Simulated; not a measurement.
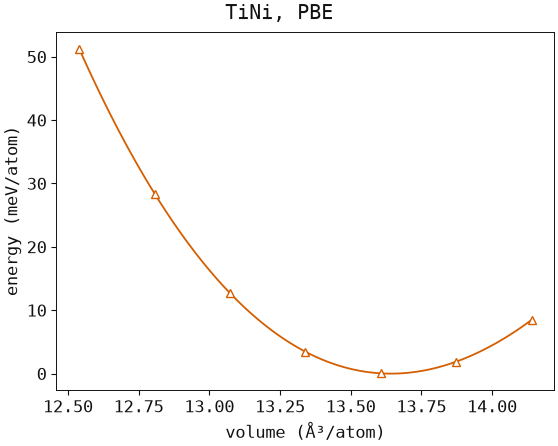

Plotted: energy against volume for TiNi, space group Pm-3m (No. 221).

Cell as given: a = 2.988 Å, b = 2.988 Å, c = 2.988 Å, α = 90.00°, β = 90.00°, γ = 90.00°; 2 atoms.

Computed with an electronic-structure code: all-electron LAPW DFT, collinear spins; energies at scaled volumes of the given cell, shape and fractions fixed, counted from the fit's minimum, third-order Birch-Murnaghan fit. Level: PBE, collinear spin.

- k mesh: 9×9×9
- occupations: Fermi–Dirac
- smearing width: 0.05 eV
- potentials: all electron LAPW, scalar relativistic
- program settings: basis error eV/atom 0.0005

This calculation gives: equilibrium volume 13.64 Å³/atom and bulk modulus 159 GPa.

Now Ti is replaced by Zn on all its sites, which gives ZnNi in the same structure. Predict the effect.

The equilibrium volume falls from 13.64 to 12.09 Å³/atom (−11 %) and the bulk modulus falls from 159 to 147 GPa (−7.5 %).

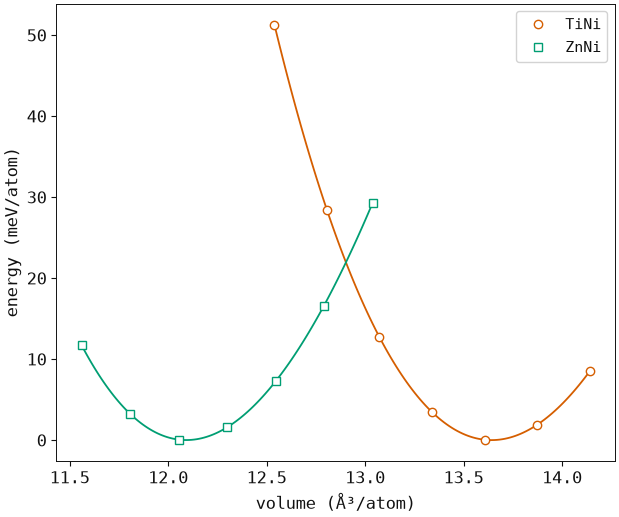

The two results together.

For both, limits of the calculation: the program warns: seeded moment not kept.

V0 and the bulk modulus come from third-order Birch–Murnaghan fits.

Timing: of two timed runs behind this (PBE equation of state; inputs of 2 atoms), the shorter took 50 s of wall time and the longer 2.2 min, on 2 threads of AMD EPYC 9R45 (Zen 5) or Arm Neoverse V1. The hosts were shared, so the times are rough. The program was a development build.
